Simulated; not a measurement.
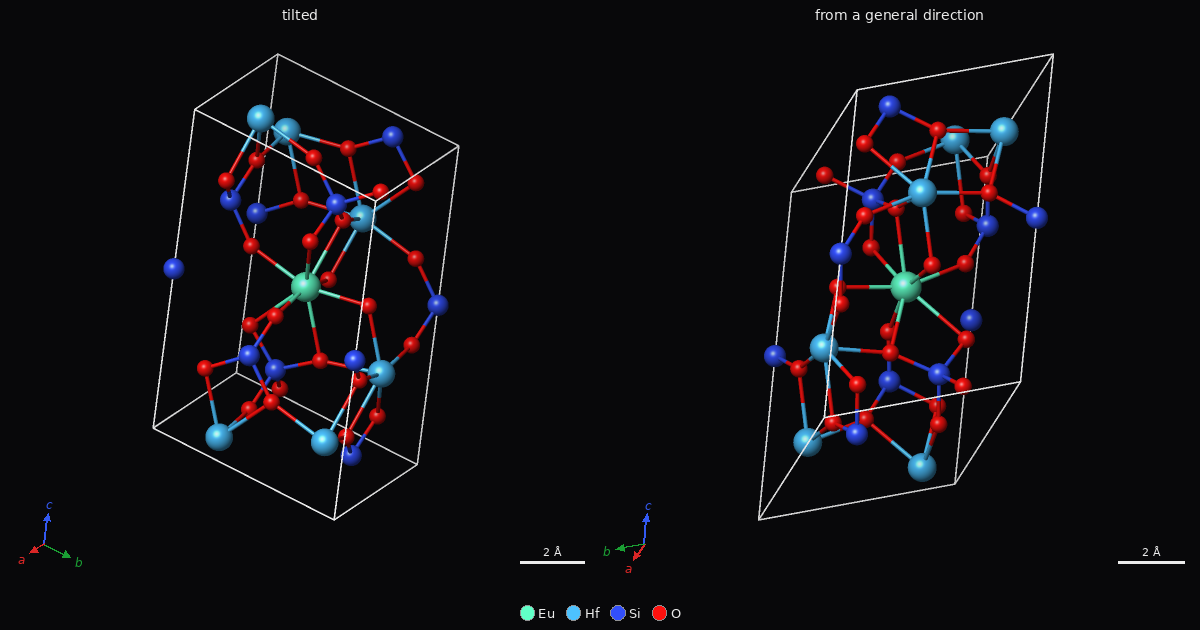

A ball-and-stick rendering, viewed slightly off an axis and from a general direction. Thin lines show the supercell, with boundary atoms drawn in all their periodic places. The host is HfSiO4, in a cell of 36 sites, and the cell carries a charge of -1.

Name the defect and give its surroundings.

Answer. Europium on a hafnium site (a substitutional impurity). It is bonded to eight O at about 2.2 to 2.4 Å. Some metal-metal contacts may not be counted.

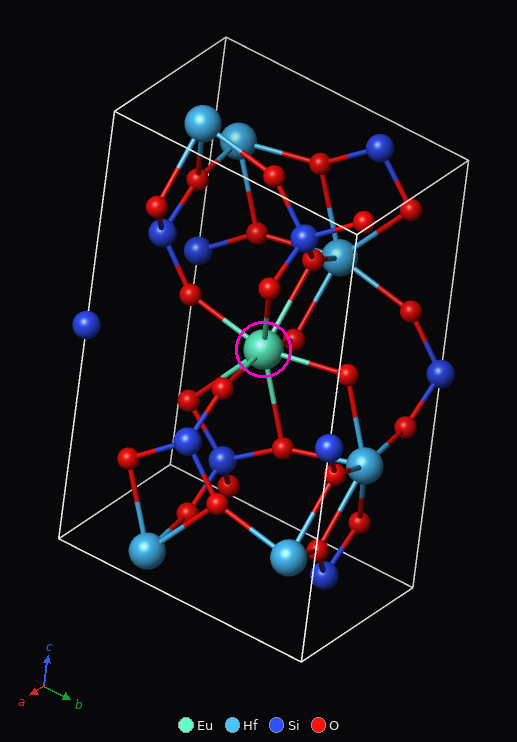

The same cell with a ring at the defect's site.

The atoms were relaxed in the host's cell with DFT PBE+U, scalar-relativistic, plane waves, PAW.

Timing: the PBE+U relaxation behind this (36 atoms in its input) took 3.8 min (wall time) on 8 threads of Arm Neoverse N1, with a peak memory of 3.4 GiB. The machine was shared with other jobs. The program was a development build.
